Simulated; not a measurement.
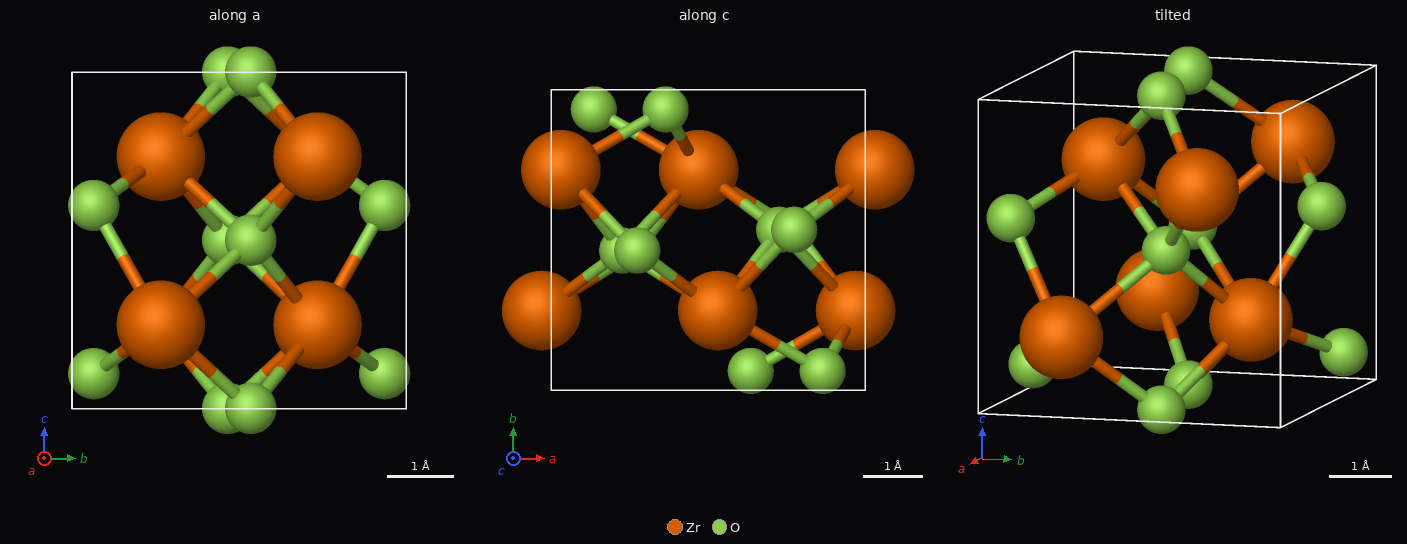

The figure gives a ball-and-stick picture of the atoms, viewed along the a axis, along the c axis and slightly off an axis. The parallelepiped is the conventional unit cell.

Edges and angles: a = 5.324 Å, b = 5.098 Å, c = 5.128 Å, α = 90.00°, β = 90.00°, γ = 90.00°.

Sticks mark O–Zr up to 2.63 Å (cut-off distances).

> Count the atoms and give the formula.

ZrO2. The cell holds 4 Zr, 8 O, counting shared atoms by their share.

> Which of the 230 space groups is it?

Pca2_1 (No. 29), with Zr on 4a, O on 4a and O on 4a.

> Describe the bonded network.

The bonds build a three-dimensional framework.

Its origin is a structure listed in the Materials Project. The final geometry of a relaxation with DFT, PBE, plane waves, PAW is shown.

The PBE relaxation behind this (12 atoms in its input) took 12 s on one NVIDIA H100 GPU, with 2 threads of AMD EPYC 7R13 (Zen 3). The host was shared, so the time is rough. The program was a development build.
